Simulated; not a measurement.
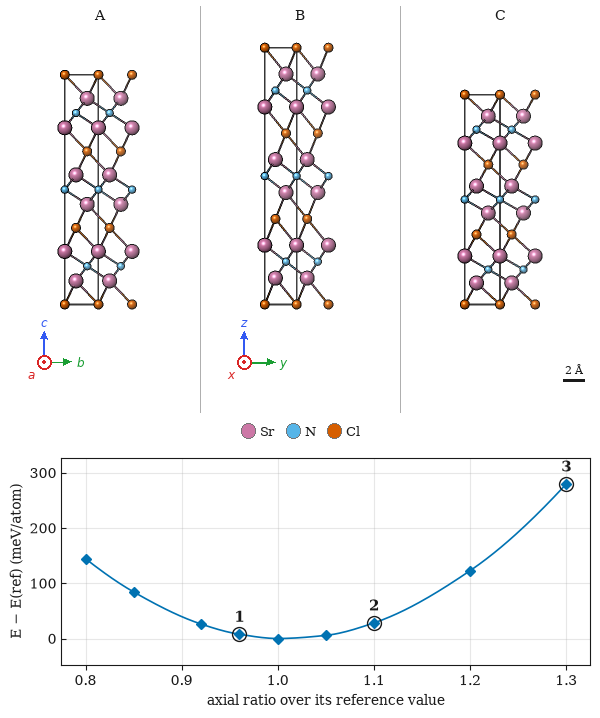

Energy scan for a crystal of Sr2NCl (R-3m), in which the ratio of the cell's length along z to its lengths across, counted as 1 for the reference, is changed at fixed volume (a c/a path), with the atoms kept at their fractional coordinates. x, y and z are the Cartesian axes of the input. The frames are shuffled; the numbered points of the plot belong to them. Style: ball-and-stick. Shown: the conventional cell (3 times the calculation's cell), repeated 2 × 2 × 1 with one cell outlined, along the a axis. Lengths and directions refer to the drawn axes.

These are results of DFT LDA, scalar-relativistic, plane waves, PAW, not measurements. Set-up: plane-wave cutoff 420 eV; k-point mesh 12 × 12 × 12; occupations gaussian; smearing width 0.05 eV; no spin polarisation. Energies (free energies at the smearing named) are counted from the cell as listed in its source, which wasn't relaxed.

### Match the frames to the points.

Point 1 is frame C (the relative ratio 0.96, 7.7 meV/atom); 2 is frame A (the relative ratio 1.10, 28.3 meV/atom); 3 is frame B (the relative ratio 1.30, 279.6 meV/atom). The lowest computed point lies at the relative ratio 1.00 (0.0 meV/atom). At the ends of the scan the energy is 144.4 meV/atom (0.80) and 279.6 meV/atom (1.30). The unrelaxed reference is under a pressure of −3.4 GPa. The distortion keeps the space group R-3m. At the relative ratio 1.30 the cell of the drawing goes a 3.889 → 3.563 Å, b 3.889 → 3.563 Å, c 20.898 → 24.892 Å.

Cost: 9 of the runs behind this (LDA single point; inputs of 4 atoms) took 20 to 30 s of wall time each (median 20 s), on one thread of Arm Neoverse V1. Launch command: `dft run input.yaml --threads 1 --pin off --max-ram 2560MiB --backend cpu --events-out ev --progress --plain --runs-dir out`. The hosts were shared, so the times are rough. The program was a development build.
